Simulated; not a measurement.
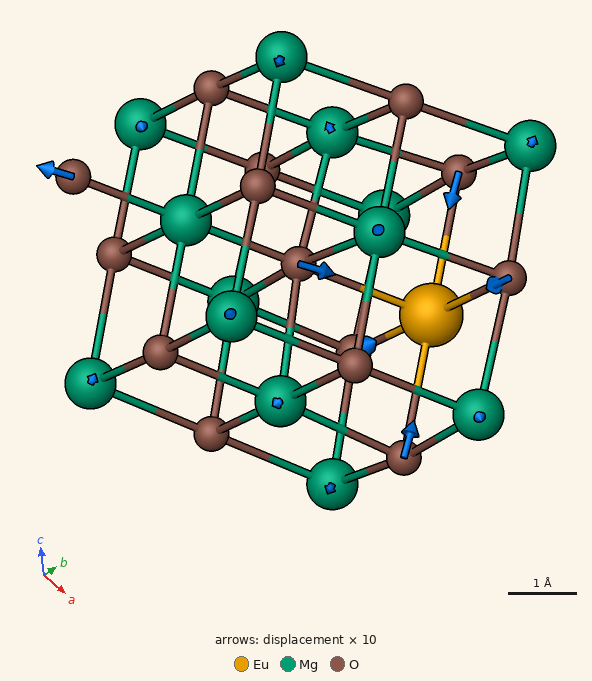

This is a relaxation of a defect cell of composition EuMg15O16 (cell charge +1). The starting structure is drawn; blue arrows show the displacements, magnified 10 times.

A ball-and-stick model of the atoms within 4.2 Å of the atom that moves most (axes of the cell of the calculation), seen slightly off an axis.

The calculation used DFT PBE+U, scalar-relativistic, plane waves, PAW. Set-up: plane-wave cutoff 420 eV; k-point mesh 2 × 2 × 2; occupations gaussian; smearing width 0.02 eV; mesh shifted by (0.5, 0.5, 0.5); U Eu 6.0 eV; collinear spin; atoms relaxed in a fixed cell; force threshold 0.03 eV/Å; at most 40 steps.

Atoms of which element are displaced furthest, and by how much?

Answer. Oxygen: up to 0.063 Å, against 0.019 Å for magnesium.

Describe the change and its energy.

Answer. The largest moves, 0.063 Å, are those of O atoms. Largest moves by element: O 0.063 Å, Mg 0.019 Å. Eu stays in place. The cell stays as it was. Near-neighbour distances that change, for instance: Mg–O 1.954 → 2.017 Å, Eu–O 2.299 → 2.236 Å, Eu–Mg 3.062 → 3.081 Å, Mg–O 2.089 → 2.075 Å. Bond angles that change, for instance: O–Mg–O 97.1° → 93.0°, Mg–O–Mg 172.9° → 177.0°, O–Mg–O 177.5° → 179.9°. Over 5 accepted moves (6 points after the start) the energy falls by 0.399 eV per cell of the calculation. The largest force component goes from 1.7 to 0.0015 eV/Å. 1 step only repeated the SCF at the same geometry.

Limits of the set-up: the periodic images lie only 7.4 Å apart, so the values are limited by the cell's size; the cell is charged, on a uniform background, and energies carry no finite-size correction.

The PBE+U relaxation behind this (32 atoms in its input) took 44 s (wall time) on 8 threads of Intel Xeon at 2.5 GHz (Skylake/Cascade Lake), with a peak memory of 1.3 GiB. Command: `dft run input.yaml --threads 8 --pin off --max-ram 16384MiB --backend cpu --events-out ev --progress --plain --runs-dir out`. The host was shared, and the program was a development build.
